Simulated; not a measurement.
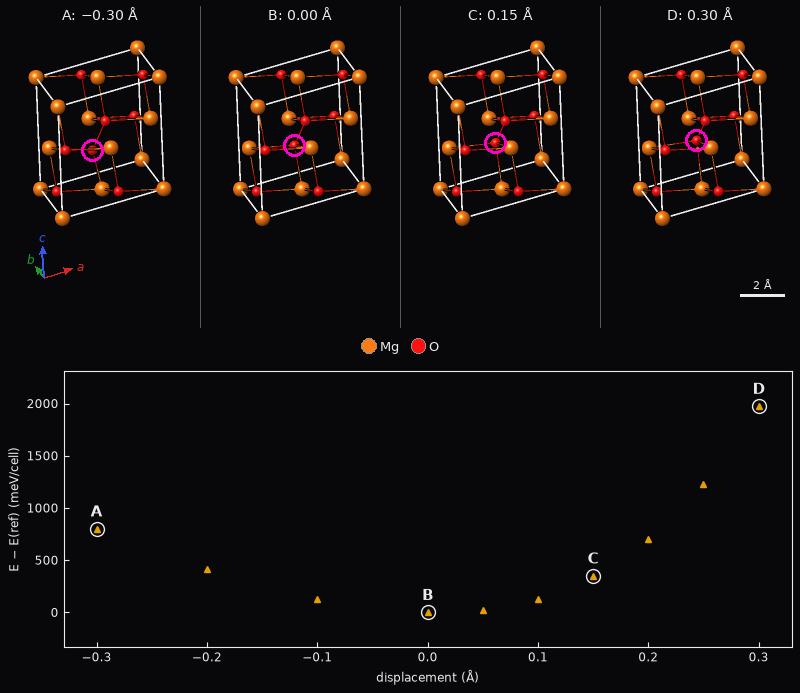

Energy scan for crystalline MgO2 (R-3m), in which an O atom (one in each cell of 12 atoms) is moved towards the nearest copy of atom 9 (O) at 1.493 Å, all else fixed. The lettered frames are marked on the plot. Style: ball-and-stick. Shown: the cell of the calculation, slightly off an axis. The ringed atoms are those of the scanned coordinate.

Method: DFT r2SCAN, scalar-relativistic, plane waves, PAW. (plane-wave cutoff 500 eV; k-point mesh 6 × 6 × 6; occupations gaussian; smearing width 0.05 eV; no spin polarisation). Energies (free energies at the smearing named) are counted from the cell as listed in its source, which wasn't relaxed.

> Describe the profile.

The lowest computed point lies at the displacement 0.00 Å (0 meV/cell). A fit over the points gives a curvature at zero of about 26 eV/Å². The well is lopsided: at ±0.30 Å the energy is 2.5 times higher on the positive side. At the highest point the shortest interatomic distance is 1.19 Å, against 1.49 Å in the reference. The distortion takes the space group from R-3m to R3m.

The computed points:

```csv
displacement (Å),E − E(ref) (meV/cell)
−0.30,800
−0.20,421
−0.10,131
0.00,0
0.05,25
0.10,133
0.15,350
0.20,703
0.25,1229
0.30,1974
```

Cost: 10 of the runs behind this (r2SCAN single point; inputs of 12 atoms) took 8.6 to 52 s of wall time each (median 9.1 s), on 1 to 2 threads of Intel Xeon 6975P-C (Granite Rapids) or Intel Xeon at 2.5 GHz (Skylake/Cascade Lake). The hosts were shared, so the times are rough. The program was a development build.
